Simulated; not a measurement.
```xyz
6

Hf    4.351    4.466    4.579
N     6.239    4.509    4.456
Hf    4.366    6.742    6.718
N     6.253    6.863    6.651
Hf    6.477    6.420    4.765
N     4.423    6.479    4.713
```

**Where will the first 4 clear peaks of this molecule's radial distribution curve from gas electron diffraction lie, and which pairs make them?**

Peak 1, 1.97 Å: Hf–N 1.89–2.06 Å (×7), not resolved
Peak 2, 2.90 Å: Hf–Hf 2.89 Å (×2)
Peak 3, 3.11 Å: Hf–Hf 3.12 Å
Peak 4, 3.69 Å: Hf···N 3.69–3.70 Å (×2)

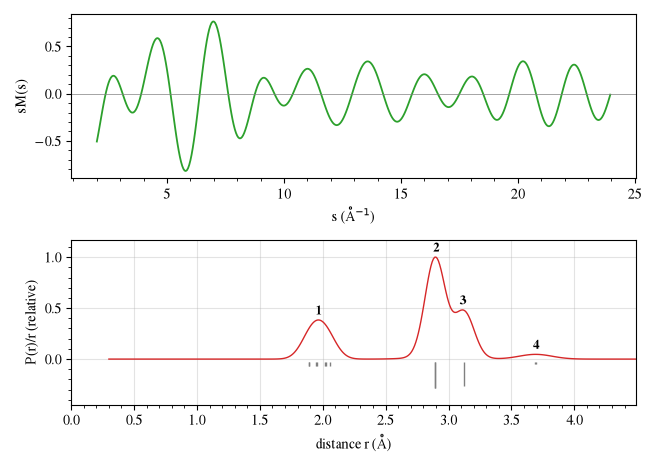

Simulated gas electron diffraction: reduced molecular intensity sM(s) from the Debye equation in the first Born approximation (top) and the radial distribution curve (bottom) of HfN. Each pair of atoms contributes with weight ZᵢZⱼ/r (bars below the curve); damping constant 0.002 Å²; vibrational amplitudes assumed, not computed: 0.05 Å for bonds, 0.078 Å for bonds to H, 0.06 + 0.015 r up to 0.15 Å for other pairs. The geometry is the end point of an optimisation (DFT PBE, scalar-relativistic, plane waves, PAW); it may be a saddle point or a higher isomer.

The PBE relaxation behind this (6 atoms in its input) took 57 s of wall time on 4 threads of Arm Neoverse V2, with a peak memory of 1.2 GiB. The command was `dft run input.yaml --threads 4 --pin off --max-ram 11264MiB --backend cpu --events-out ev --progress --plain --runs-dir out`. The host was shared with other jobs. The program was a development build.
